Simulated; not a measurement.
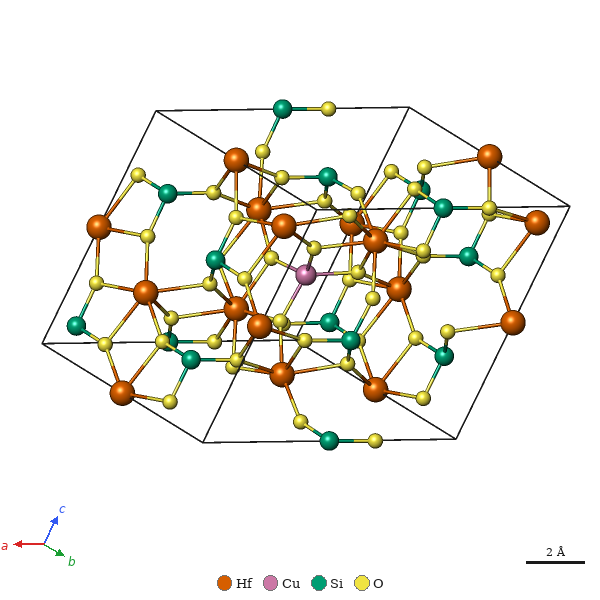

View from a general direction, drawn as a ball-and-stick model. The edges of the supercell are marked. The host is HfSiO4, in a cell of 48 sites, and the cell carries a charge of -1.

**Name the defect and give its surroundings.**

Copper on a silicon site (a substitutional impurity). It is bonded to four O at about 1.8 Å. Some metal-metal contacts may not be counted.

All computed values are from DFT PBE, scalar-relativistic, plane waves, PAW. Settings: a basis cut at 420 eV, 2×2×2 k-points, Gaussian smearing of 0.01 eV, collinear spins.

**Is there a net moment in the defective cell?**

Yes, a net moment of 2.0 μB per cell in this solution.

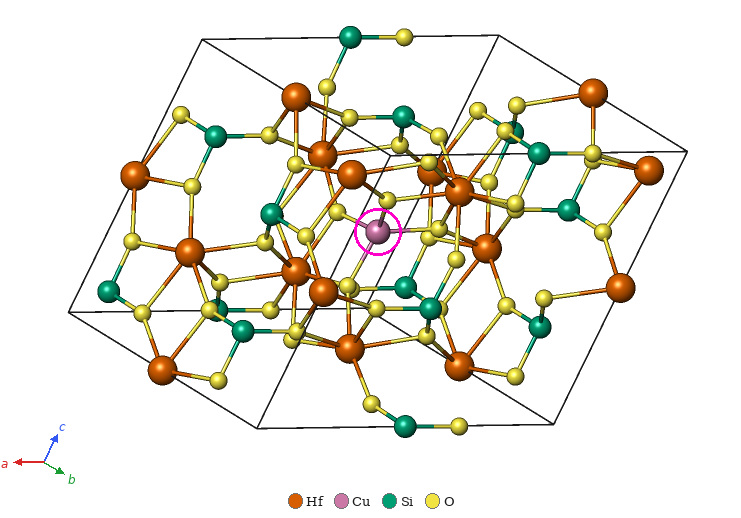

The same cell with a ring at the defect's site.

The atoms were relaxed in the host's cell with DFT PBE, scalar-relativistic, plane waves, PAW.

The PBE relaxation behind this (48 atoms in its input) took 2.9 min (wall time) on 4 threads of virtual AMD Turin (Zen 5), with a peak memory of 3.1 GiB. The machine was shared, so the time is rough. The program was a development build.
